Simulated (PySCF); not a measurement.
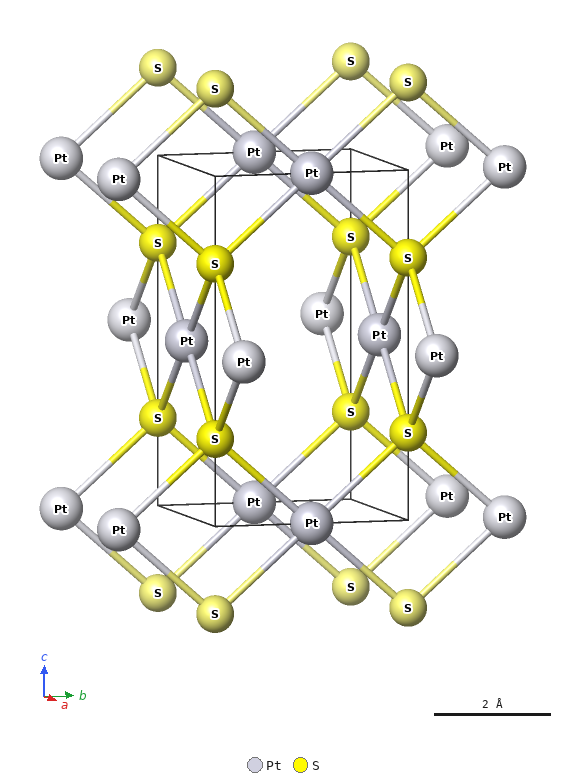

Fig. 1: The input geometry (ball-and-stick view of the cell of the calculation, seen slightly off an axis; neighbours outside the cell are drawn fainter). An atom can appear more than once, as a periodic image. Near neighbours in the periodic cell (some may lie outside the picture): Pt has 4 S at 2.32 Å; S has 4 Pt at 2.32 Å.

## Density-of-states run, with input and output: PtS (part 1 of 2)

System: PtS (P4₂/mmc, 4 atoms in the cell).
Method: Kohn-Sham DFT of a periodic cell in Gaussian orbitals, PBEsol, DZVP-MOLOPT-SR/GTH-PBE, no spin polarisation (PySCF 2.14.0).

The structure derives from a Materials Project entry.

**The input**
```python
import json
import numpy as np
from pyscf.pbc import gto, scf, dft, df

cell = gto.Cell()
cell.basis = {'Pt': 'DZVP-MOLOPT-SR-GTH-q18', 'S': 'DZVP-MOLOPT-SR-GTH-q6'}
cell.pseudo = {'Pt': 'GTH-PBE-q18', 'S': 'GTH-PBE-q6'}
cell.fromfile('PtS.xyz')
cell.ke_cutoff = 108  # hartree
cell.exp_to_discard = 0.02
cell.precision = 1e-08
cell.space_group_symmetry = True
cell.symmorphic = False
cell.max_memory = 5880  # MB
cell.verbose = 4
cell.build()

res = {}
kpts = cell.make_kpts([8, 8, 5], space_group_symmetry=True, time_reversal_symmetry=True)
cell.space_group_symmetry = False  # the mesh holds the operations; no search on the supercells of the integral code
mf = dft.KRKS(cell, kpts, xc='pbesol')
mf = mf.multigrid_numint()
mf = mf.smearing(sigma=0.00183747, method='fermi')  # hartree
mf.conv_tol = 1e-07
mf.max_cycle = 60

mf.kernel()
res.update(converged=bool(mf.converged), e_tot=mf.e_tot, nelec=cell.nelectron, nao=cell.nao, mesh=list(map(int, cell.mesh)), a=cell.lattice_vectors().tolist(), coords=cell.atom_coords().tolist(),
           mo_energy=[np.real(x).tolist() for x in mf.mo_energy], mo_occ=[np.real(x).tolist() for x in mf.mo_occ])
res.update(e_free=mf.e_free, e_zero=mf.e_zero)
res.update(kpts=kpts.kpts_scaled_ibz.tolist(), weights=kpts.weights_ibz.tolist())
res['parts'] = {k: float(np.real(v)) for k, v in mf.scf_summary.items() if np.isscalar(v)}
json.dump(res, open('results.json', 'w'))
if not mf.converged:
    raise SystemExit('SCF not converged')

print('levels (eV)')
for i, kp in enumerate(res['kpts'][:40]):
    print('k %7.4f %7.4f %7.4f  ' % tuple(kp), ' '.join('%.3f' % (x * 27.211386) for x in res['mo_energy'][i][:29]))

mf = mf.to_khf()  # unfold to the whole mesh
kpts = mf.kpts
# Mulliken populations
dm, s = np.asarray(mf.make_rdm1()), np.asarray(mf.get_ovlp())
sites = cell.aoslice_by_atom()[:, 2:]
tot = np.einsum('kij,kji->i', dm, s).real / len(kpts)
res['mulliken'] = [cell.atom_charge(i) - tot[a0:a1].sum() for i, (a0, a1) in enumerate(sites)]
print('Mulliken charges', np.round(res['mulliken'], 5))

# density of states, Gaussians of 0.15 eV
e = np.asarray(mf.mo_energy).real.reshape(1, -1) * 27.211386
ef = mf.get_fermi()
ef = np.max(ef) * 27.211386
x = np.arange(-15, 10.01, 0.1) + round(ef, 1)
dos = np.exp(-((x[:, None, None] - e) / 0.15) ** 2 / 2).sum(-1).T / (0.15 * np.sqrt(2 * np.pi) * len(kpts)) * 2
res.update(dos_e=x.tolist(), dos=dos.tolist())
for a, b in zip(x[::5], dos.T[::5]):
    print('%8.2f' % a, ' '.join('%9.4f' % y for y in b))

# density on a uniform mesh
grids = dft.gen_grid.UniformGrids(cell)
grids.mesh = [19, 19, 33]
grids.build()
ni = dft.numint.KNumInt()
rho = [ni.get_rho(cell, x, grids, kpts) for x in [dm]]
np.save('rho.npy', np.reshape(rho, (-1, *grids.mesh)))
res['done'] = True
json.dump(res, open('results.json', 'w'))
```

**File PtS.xyz**
```
4
Lattice="3.4944617300 0.0000000000 0.0000000000 0.0000000000 3.4944617300 0.0000000000 0.0000000000 0.0000000000 6.1162938900" Properties=species:S:1:pos:R:3 pbc="T T T"
Pt     0.0000000000      1.7472308650      0.0000000000
Pt     1.7472308650      0.0000000000      3.0581469450
S      0.0000000000      0.0000000000      1.5290734725
S      0.0000000000      0.0000000000      4.5872204175
```

Run on 4 threads of Intel Xeon @ 2.50GHz (Skylake/Cascade Lake), 189 GiB of memory available, shared host.

Launched with:
```bash
OMP_NUM_THREADS=4 python -u run.py > log
```

**Log**
```
Discarded 0 diffused primitive functions, 0 contracted functions
time reversal: False
k-points in IBZ                         weights
  0:  0.000000,  0.000000,  0.000000    1/320
  1:  0.000000,  0.000000,  0.600000    2/320
  2:  0.000000,  0.000000,  0.800000    2/320
  3:  0.500000,  0.000000,  0.000000    2/320
  4:  0.500000,  0.000000,  0.600000    4/320
  5:  0.500000,  0.000000,  0.800000    4/320
  6:  0.500000,  0.500000,  0.000000    1/320
  7:  0.500000,  0.500000,  0.600000    2/320
  8:  0.500000,  0.500000,  0.800000    2/320
  9:  0.625000,  0.000000,  0.000000    4/320
 10:  0.625000,  0.000000,  0.600000    8/320
 11:  0.625000,  0.000000,  0.800000    8/320
 12:  0.625000,  0.500000,  0.000000    4/320
 13:  0.625000,  0.500000,  0.600000    8/320
 14:  0.625000,  0.500000,  0.800000    8/320
 15:  0.625000,  0.625000,  0.000000    4/320
 16:  0.625000,  0.625000,  0.600000    8/320
 17:  0.625000,  0.625000,  0.800000    8/320
 18:  0.750000,  0.000000,  0.000000    4/320
 19:  0.750000,  0.000000,  0.600000    8/320
 20:  0.750000,  0.000000,  0.800000    8/320
 21:  0.750000,  0.500000,  0.000000    4/320
 22:  0.750000,  0.500000,  0.600000    8/320
 23:  0.750000,  0.500000,  0.800000    8/320
 24:  0.750000,  0.625000,  0.000000    8/320
 25:  0.750000,  0.625000,  0.600000    16/320
 26:  0.750000,  0.625000,  0.800000    16/320
 27:  0.750000,  0.750000,  0.000000    4/320
 28:  0.750000,  0.750000,  0.600000    8/320
 29:  0.750000,  0.750000,  0.800000    8/320
 30:  0.875000,  0.000000,  0.000000    4/320
 31:  0.875000,  0.000000,  0.600000    8/320
 32:  0.875000,  0.000000,  0.800000    8/320
 33:  0.875000,  0.500000,  0.000000    4/320
 34:  0.875000,  0.500000,  0.600000    8/320
 35:  0.875000,  0.500000,  0.800000    8/320
 36:  0.875000,  0.625000,  0.000000    8/320
 37:  0.875000,  0.625000,  0.600000    16/320
 38:  0.875000,  0.625000,  0.800000    16/320
 39:  0.875000,  0.750000,  0.000000    8/320
 40:  0.875000,  0.750000,  0.600000    16/320
 41:  0.875000,  0.750000,  0.800000    16/320
 42:  0.875000,  0.875000,  0.000000    4/320
 43:  0.875000,  0.875000,  0.600000    8/320
 44:  0.875000,  0.875000,  0.800000    8/320

******** <class 'pyscf.pbc.scf.smearing.SmearingKsymAdaptedKRKS'> ********
method = SmearingKsymAdaptedKRKS
initial guess = minao
damping factor = 0
level_shift factor = 0
DIIS = <class 'pyscf.scf.diis.CDIIS'>
diis_start_cycle = 1
diis_space = 8
diis_damp = 0
SCF conv_tol = 1e-07
SCF conv_tol_grad = None
SCF max_cycles = 60
direct_scf = True
direct_scf_tol = 1e-13

******** PBC SCF flags ********
N kpts (BZ) = 320
N kpts (IBZ) = 45
Exchange divergence treatment (exxdiv) = ewald
    madelung (= occupied orbital energy shift) = 0.0519808115111753
    Total energy shift due to Ewald probe charge = -1/2 * Nelec*madelung = -1.24753947627
DF object = <pyscf.pbc.df.fft.FFTDF object>
XC functionals = pbesol
small_rho_cutoff = 0
Uniform grid, mesh = [33 33 58]
Set gradient conv threshold to 0.000316228
nelec by numeric integration = 48.00000000000115
init E= -254.714191113422
    sigma = 0.00183747  Optimized mu = 0.489859961781  entropy = 0.108913401389
nelec by numeric integration = 47.99999999731309
    Total E(T) = -259.841629417163  Free energy = -259.841829542271  E0 = -259.841729479717
cycle= 1 E= -259.841629417163  delta_E= -5.13  |g|= 9.21  |ddm|= 46.6
    sigma = 0.00183747  Optimized mu = 0.616823960868  entropy = 0.501883372684
nelec by numeric integration = 47.99999999793379
    Total E(T) = -254.629321708916  Free energy = -254.630243904557  E0 = -254.629782806737
cycle= 2 E= -254.629321708916  delta_E= 5.21  |g|= 24.4  |ddm|= 59.9
    sigma = 0.00183747  Optimized mu = 0.457956598293  entropy = 0.00511578206196
nelec by numeric integration = 48.000000000255945
    Total E(T) = -260.565959414645  Free energy = -260.565968814741  E0 = -260.565964114693
cycle= 3 E= -260.565959414645  delta_E= -5.94  |g|= 0.871  |ddm|= 52.4
    sigma = 0.00183747  Optimized mu = 0.469020476855  entropy = 0.0162333819844
nelec by numeric integration = 48.00000000044351
    Total E(T) = -260.572244694587  Free energy = -260.572274522939  E0 = -260.572259608763
cycle= 4 E= -260.572244694587  delta_E= -0.00629  |g|= 0.27  |ddm|= 2.48
    sigma = 0.00183747  Optimized mu = 0.463486756579  entropy = 0.0216534009514
nelec by numeric integration = 48.000000000374584
    Total E(T) = -260.573358155356  Free energy = -260.573397942831  E0 = -260.573378049093
cycle= 5 E= -260.573358155356  delta_E= -0.00111  |g|= 0.0564  |ddm|= 0.989
    sigma = 0.00183747  Optimized mu = 0.463358654348  entropy = 0.0172998087969
nelec by numeric integration = 48.00000000035723
    Total E(T) = -260.5733925582  Free energy = -260.57342434608  E0 = -260.57340845214
cycle= 6 E= -260.5733925582  delta_E= -3.44e-05  |g|= 0.00523  |ddm|= 0.326
    sigma = 0.00183747  Optimized mu = 0.463310748962  entropy = 0.0175291410415
nelec by numeric integration = 48.00000000035835
    Total E(T) = -260.573392411359  Free energy = -260.57342462063  E0 = -260.573408515994
cycle= 7 E= -260.573392411359  delta_E= 1.47e-07  |g|= 0.00082  |ddm|= 0.0201
    sigma = 0.00183747  Optimized mu = 0.463324121447  entropy = 0.0175172686239
nelec by numeric integration = 48.00000000035828
    Total E(T) = -260.573392441102  Free energy = -260.573424628558  E0 = -260.57340853483
cycle= 8 E= -260.573392441102  delta_E= -2.97e-08  |g|= 1.65e-05  |ddm|= 0.00188
    sigma = 0.00183747  Optimized mu = 0.463324294166  entropy = 0.0175174603328
nelec by numeric integration = 48.000000000358256
    Total E(T) = -260.573392440751  Free energy = -260.573424628559  E0 = -260.573408534655
Extra cycle  E= -260.573392440751  delta_E= 3.51e-10  |g|= 1.39e-05  |ddm|= 9.37e-05
converged SCF energy = -260.573392440751
levels (eV)
k  0.0000  0.0000  0.0000   -85.409 -85.407 -40.717 -40.717 -40.602 -40.594 -39.685 -39.685 -3.199 -0.952 3.295 5.941 5.941 7.955 9.004 9.502 9.502 9.529 10.207 10.207 10.231 10.453 10.569 10.720 15.731 15.731 15.845 18.494 19.433
k  0.0000  0.0000  0.6000   -85.408 -85.407 -40.717 -40.717 -40.600 -40.597 -39.685 -39.685 -2.642 -2.014 5.104 5.991 5.991 6.528 8.732 8.732 9.338 9.428 10.049 10.085 10.344 10.448 11.779 11.779 13.984 13.984 17.534 18.411 19.231
k  0.0000  0.0000  0.8000   -85.409 -85.407 -40.717 -40.717 -40.602 -40.595 -39.685 -39.685 -3.056 -1.316 3.849 5.959 5.959 7.614 9.083 9.083 9.101 9.431 10.262 10.318 10.474 10.535 10.852 10.852 15.077 15.077 16.414 18.545 19.326
k  0.5000  0.0000  0.0000   -85.409 -85.408 -40.737 -40.717 -40.598 -40.596 -39.698 -39.684 -2.290 -1.243 4.776 5.062 6.174 7.012 7.835 8.280 9.294 9.636 9.915 10.010 10.301 11.414 11.934 12.015 13.648 14.900 15.056 17.494 19.922
k  0.5000  0.0000  0.6000   -85.409 -85.409 -40.737 -40.717 -40.598 -40.596 -39.698 -39.684 -2.322 -1.200 4.729 5.104 5.985 7.092 8.206 8.989 9.283 9.529 9.739 9.969 10.487 10.517 10.616 11.935 14.382 15.703 15.875 18.295 19.277
k  0.5000  0.0000  0.8000   -85.409 -85.408 -40.737 -40.717 -40.598 -40.596 -39.698 -39.684 -2.303 -1.227 4.758 5.078 6.094 7.040 7.948 8.578 9.210 9.607 9.832 9.999 10.400 11.009 11.432 11.984 14.441 14.720 15.249 18.193 19.460
k  0.5000  0.5000  0.0000   -85.409 -85.409 -40.740 -40.735 -40.596 -40.596 -39.698 -39.695 -1.450 -1.296 5.167 5.167 6.072 6.735 8.430 8.430 8.919 9.340 9.340 9.942 9.942 10.522 12.449 12.449 12.657 13.750 16.486 18.134 18.134
k  0.5000  0.5000  0.6000   -85.409 -85.409 -40.738 -40.737 -40.596 -40.596 -39.697 -39.696 -1.401 -1.354 5.676 5.676 6.297 6.502 6.801 6.801 9.313 9.763 9.855 9.855 11.048 11.048 12.284 12.284 13.454 14.428 15.125 16.397 18.210
k  0.5000  0.5000  0.8000   -85.409 -85.409 -40.739 -40.735 -40.596 -40.596 -39.698 -39.695 -1.437 -1.313 5.310 5.310 6.134 6.671 7.664 7.664 9.020 9.807 9.807 10.264 10.264 10.265 12.406 12.406 12.857 14.147 15.671 17.727 18.158
k  0.6250  0.0000  0.0000   -85.409 -85.408 -40.734 -40.717 -40.599 -40.595 -39.696 -39.684 -2.446 -1.204 4.389 5.617 6.139 6.626 8.385 8.395 8.866 9.813 9.972 10.199 10.287 11.416 11.535 11.775 14.400 14.863 15.023 17.354 20.198
k  0.6250  0.0000  0.6000   -85.409 -85.408 -40.734 -40.717 -40.598 -40.596 -39.696 -39.684 -2.340 -1.384 4.702 5.546 5.988 7.019 7.697 9.029 9.247 9.638 9.728 10.217 10.392 10.764 11.005 11.729 13.390 15.421 17.065 18.444 19.324
```
